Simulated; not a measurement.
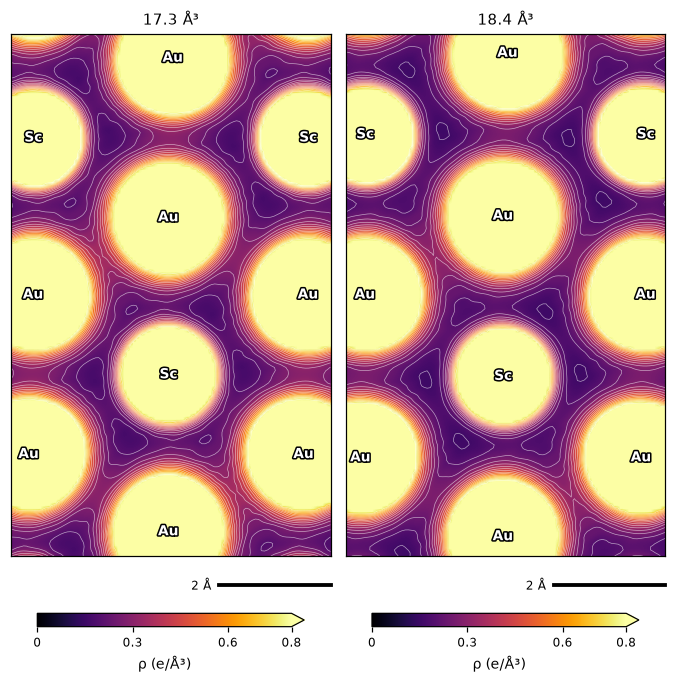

ScAu2. The valence charge density (pseudo) of cells scaled evenly to different volumes (given per atom above each panel), on the (001) plane of each (indices in the axes of the cell below), at one length scale and on one colour scale.

A structure from a database of computed crystals, not necessarily the ambient phase.

Method: Kohn-Sham DFT of a periodic cell, PBE, built-in PAW.

The largest cell:

```xyz
3
Lattice="-1.7721 1.7721 4.3885 1.7721 -1.7721 4.3885 1.7721 1.7721 -4.3885" Properties=species:S:1:pos:R:3 pbc="T T T"
Au    0.0000    0.0000    2.9569
Au    0.0000    0.0000    5.8201
Sc    0.0000    0.0000    0.0000
```

| volume (Å³/atom) | Au–Au contact in the plane (Å) | ρ at its midpoint (e/Å³) | pressure (GPa) | 
| --- | --- | --- | --- |
| 17.27 | 2.805 | 0.358 | 11.8 | 
| 18.01 | 2.844 | ? | ? | 
| 18.38 | 2.863 | 0.320 | 2.3 | 

Question: Estimate the missing row, and compare with the calculation.

Answer: Over the known rows ln ρ falls by 1.93 per Å of Au–Au distance (the line through the two), which gives 0.332 e/Å³ at 2.844 Å; the calculation gives 0.330 e/Å³. For the pressure, a straight line in volume between the neighbouring rows gives 5.5 GPa; the calculation gives 5.1, lower because pressure rises ever faster on compression.

Time and hardware: 3 timed runs behind this (PBE single point; inputs of 3 atoms) needed 7.2 to 7.7 s of wall time each, on 2 threads of Arm Neoverse V1. Launch command: `dft run input.yaml --threads 2 --pin off --max-ram 5120MiB --backend cpu --events-out ev --progress --plain --runs-dir out`. The hosts were shared, so the times are rough. The program was a development build.
